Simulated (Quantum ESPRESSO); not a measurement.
# Energy of TiRh along an even scaling of the cell

System: TiRh (P4/mmm, 2 atoms in the cell).
Method: Kohn-Sham DFT of a periodic cell, PBEsol, GBRV 1.5 PBEsol, no spin polarisation (Quantum ESPRESSO 7.5).

The 7 runs differ only in the geometry, by an even scaling of the cell at fixed fractional positions. The structure derives from an entry of the Crystallography Open Database.

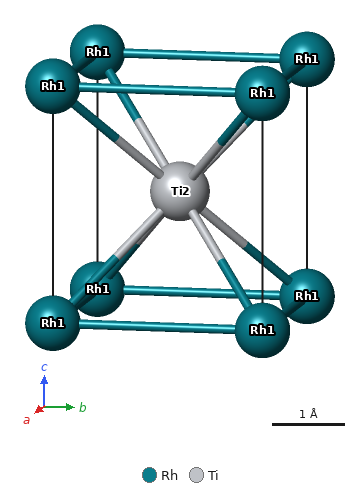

Figure 1. The structure of run 4 (ball-and-stick view of the cell of the calculation, seen slightly off an axis; atoms are numbered from 1 in the order of the input).

### Input file of run 4
```
&CONTROL
  calculation = 'scf'
  prefix = 'pwscf'
  outdir = './tmp'
  pseudo_dir = './pseudo'
  tprnfor = .true.
  tstress = .true.
  disk_io = 'low'
/
&SYSTEM
  ibrav = 0
  celldm(1) = 8
  nat = 2
  ntyp = 2
  ecutwfc = 45
  ecutrho = 360
  nbnd = 21
  occupations = 'smearing'
  smearing = 'fd'
  degauss = 0.00367493
/
&ELECTRONS
  conv_thr = 4d-10
  electron_maxstep = 120
  mixing_beta = 0.5
/
ATOMIC_SPECIES
Rh   102.9055 rh_pbesol_v1.4.uspp.F.UPF
Ti    47.8670 ti_pbesol_v1.4.uspp.F.UPF
CELL_PARAMETERS alat
  0.7058127075477   0.0000000000000   0.0000000000000
  0.0000000000000   0.7058127075477   0.0000000000000
  0.0000000000000   0.0000000000000   0.7913228146870
ATOMIC_POSITIONS crystal
Rh     0.0000000000    0.0000000000    0.0000000000
Ti     0.5000000000    0.5000000000    0.5000000000
K_POINTS automatic
9 9 8 0 0 0
```

### File pp_density.in of run 4
```
&INPUTPP
  prefix = 'pwscf'
  outdir = './tmp'
  filplot = 'density.dat'
  plot_num = 0
/
&PLOT
  nfile = 1
  filepp(1) = 'density.dat'
  iflag = 3
  output_format = 6
  fileout = 'density.cube'
/
```

### File pp_potential.in of run 4
```
&INPUTPP
  prefix = 'pwscf'
  outdir = './tmp'
  filplot = 'potential.dat'
  plot_num = 11
/
&PLOT
  nfile = 1
  filepp(1) = 'potential.dat'
  iflag = 3
  output_format = 6
  fileout = 'potential.cube'
/
```

Command:
```bash
OMP_NUM_THREADS=1 mpirun -n 2 pw.x -nk 2 -in pw.in > pw.out
OMP_NUM_THREADS=1 mpirun -n 1 pp.x -in pp_density.in > pp_density.out
OMP_NUM_THREADS=1 mpirun -n 1 pp.x -in pp_potential.in > pp_potential.out
```

Lattice vectors (Å) and fractional positions of run 4:
```
   2.988000    0.000000    0.000000
   0.000000    2.988000    0.000000
   0.000000    0.000000    3.350000
Rh  0.000000  0.000000  0.000000
Ti  0.500000  0.500000  0.500000
```

Run 3 has the same physical settings and fractional positions; its lattice vectors (Å) are:
```
   2.967946    0.000000    0.000000
   0.000000    2.967946    0.000000
   0.000000    0.000000    3.327516
```

### Results, with one run withheld

| run | volume per atom (Å³) | free energy per atom, from the lowest run given (meV) | pressure (GPa) |
| --- | --- | --- | --- |
| 1 | 14.057 | 6.96 | 6.12 |
| 2 | 14.356 | 0.00 | 1.37 |
| 3 | 14.656 | ? | ? |
| 4 | 14.955 | 10.42 | −6.69 |
| 5 | 15.254 | 26.11 | −10.10 |
| 6 | 15.553 | 47.80 | −13.14 |
| 7 | 15.852 | 74.85 | −15.84 |

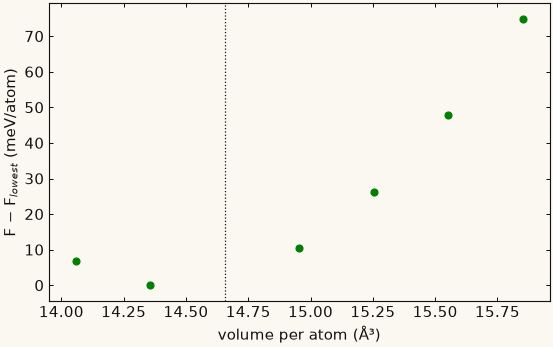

Figure 2. Free energy per atom of the runs given; the dotted line marks run 3.

What should run 3 give?

A cubic polynomial in V^(−2/3) (the Birch–Murnaghan form), fitted to the 6 runs given, misses them by under 0.01 meV per atom. With x = V^(−2/3) − 0.16455 Å⁻², it reads F = 11.551 − 5957.4 x + 7.3784e+05 x² + 9.4618e+05 x³ (meV per atom). At run 3 it gives 1.45 meV per atom, and the run itself gives 1.45. The slope of the fit gives a pressure −dF/dV of −2.87 GPa there, and the run prints −2.89 GPa. The fit has its minimum at 14.451 Å³ per atom, where V d²F/dV² gives 210 GPa. Cell shape and fractional positions are held, so this is the stiffness under even scaling; the relaxed bulk modulus wasn't computed.

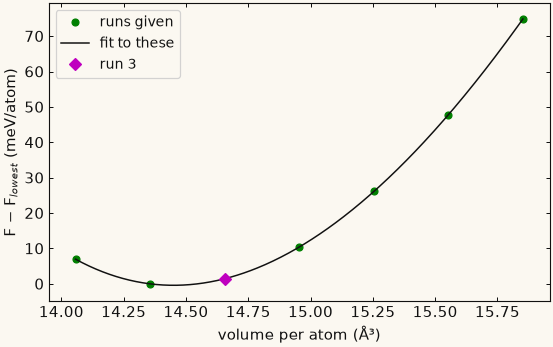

Figure 3. The fit and the withheld run.

### Some lines of the output (run 3)
```
[...]
     total energy              =    -290.39031341 Ry
     total energy              =    -290.41550836 Ry
     total energy              =    -290.41634305 Ry
     total energy              =    -290.41671007 Ry
     total energy              =    -290.41677747 Ry
     total energy              =    -290.41677943 Ry
     total energy              =    -290.41678375 Ry
     total energy              =    -290.41678385 Ry
     total energy              =    -290.41678388 Ry
     the Fermi energy is    18.3119 ev
!    total energy              =    -290.41678388 Ry
     The total energy is F=E-TS. E is the sum of the following terms:
     Computing stress (Cartesian axis) and pressure
          total   stress  (Ry/bohr**3)                   (kbar)     P=      -28.92
```

Notes on the run: negative rho.

Timing: 7 timed runs behind this (PBEsol single point; inputs of 2 atoms) needed 17 to 22 s of wall time each (median 19 s), on 2 MPI ranks of Arm Neoverse V2. The hosts were shared with other jobs, which can slow a run.
